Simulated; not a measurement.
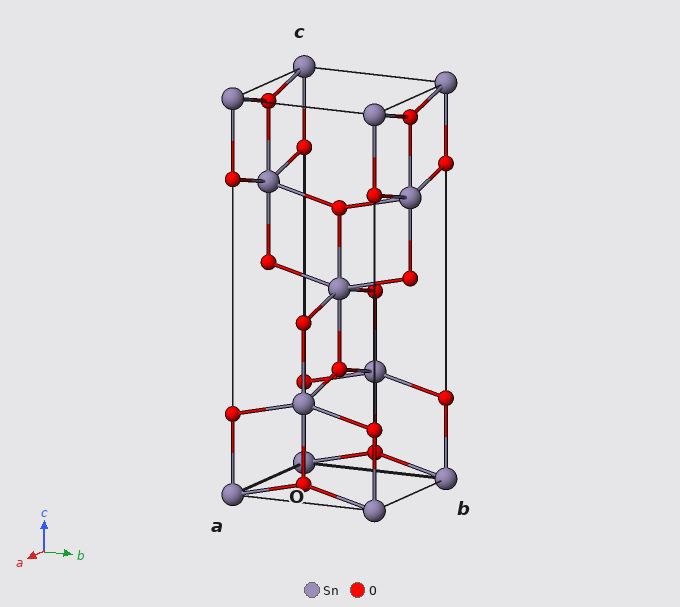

For SnO₂, the end point of a relaxation in a fixed cell with the program, DFT PBE, scalar-relativistic, plane waves, PAW: one unit cell is drawn above. All values are computed from the atomic coordinates in the standard setting (tolerance 0.002 Å).

```
Sn O
1.0
     4.00014    0.00000    0.00000
     0.00000    4.00014    0.00000
     0.00000    0.00000   10.24736
Sn O
4 8
Cartesian
  0.0000 2.0001 2.5618
  0.0000 0.0000 0.0000
  2.0001 0.0000 7.6855
  2.0001 2.0001 5.1237
  2.0001 2.0001 3.0359
  0.0000 2.0001 4.6496
  0.0000 0.0000 2.0878
  0.0000 2.0001 0.4740
  0.0000 0.0000 8.1595
  2.0001 0.0000 9.7733
  2.0001 2.0001 7.2115
  2.0001 0.0000 5.5977
```

### What is its point group?

4/mmm (D4h), order 16, tetragonal system: one fourfold axis, four twofold axes, five mirror planes, an inversion centre.

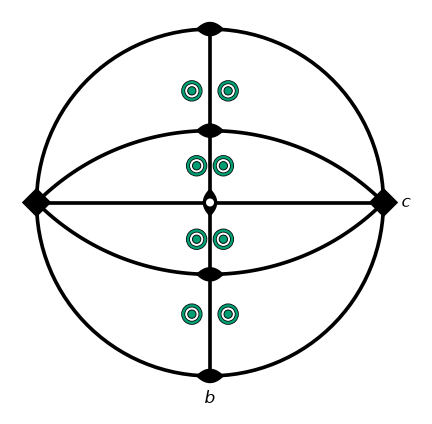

Stereographic projection: filled dots lie in the upper hemisphere, open rings in the lower; heavy lines are mirror planes (a heavy rim: a mirror in the plane of the page); lens, triangle, square and hexagon are 2-, 3-, 4- and 6-fold axes, a lens in an open square is −4, a triangle in an open hexagon −6; thin dashed diameters join the ends of axes that lie in the page; a small open circle marks inversion. The poles are one general form. The a axis points at the viewer.

### What does this class allow?

Class 4/mmm is centrosymmetric, so neither piezoelectric nor pyroelectric; it is not chiral. Its Laue class is 4/mmm.

Cost: the PBE relaxation behind this (6 atoms in its input) needed 41 s of wall time on one thread of Arm Neoverse V1. Launch command: `dft run input.yaml --threads 1 --pin off --max-ram 2560MiB --backend cpu --events-out ev --progress --plain --runs-dir out`. The host was shared, and the program was a development build.
